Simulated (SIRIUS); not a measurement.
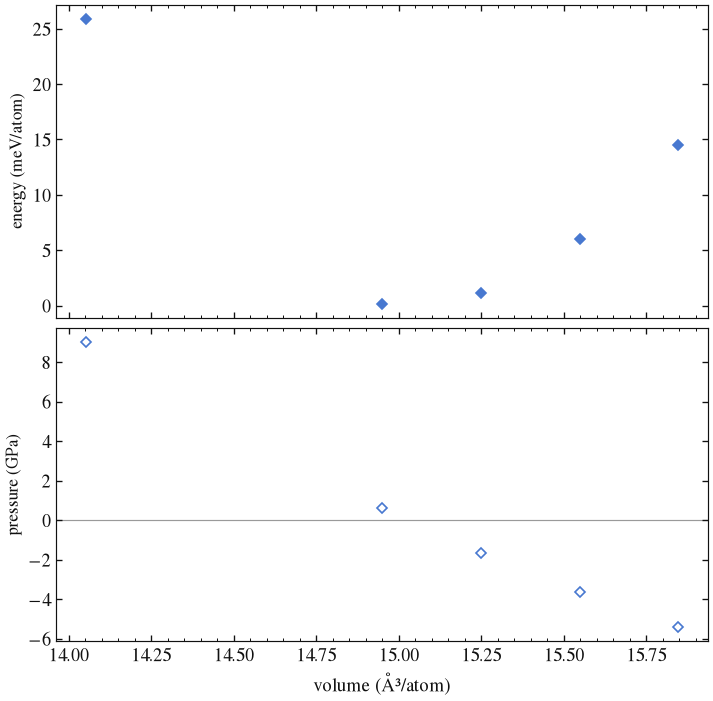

The plot gives the computed energy and pressure against volume for Si, space group I4_1/amd (No. 141).

Cell as given: a = 3.607 Å, b = 3.607 Å, c = 3.607 Å, α = 97.80°, β = 97.80°, γ = 136.76°; 2 atoms.

Computed with SIRIUS 7.12.0: plane-wave DFT, no spin polarisation; energies at scaled volumes of the given cell, shape and fractions fixed, counted from the fit's minimum, third-order Birch-Murnaghan fit. Level: PBEsol.

k mesh 11×11×11; occupations Fermi–Dirac; smearing width 0.05 eV; potentials dojo sr pbesol 0.4.1 standard; wave cutoff 489.8 eV; density cutoff 1959 eV.

The points at volume 14.352 Å³/atom and 14.651 Å³/atom are left out of the plot. What values does the calculation give there?

| volume (Å³/atom) | energy (meV/atom) | pressure (GPa) |
| --- | --- | --- |
| 14.352 | 11.99 | 5.88 |
| 14.651 | 3.60 | 3.09 |

Keep in mind: the atomic fractions, and in a volume scan the shape, are frozen while scaling, which makes layered, chain and framework solids too stiff.

The PBEsol equation of state behind this (2 atoms in its input) took 3.3 min of wall time on one thread of AMD EPYC 7R43 (Zen 3). The host was shared with other jobs.
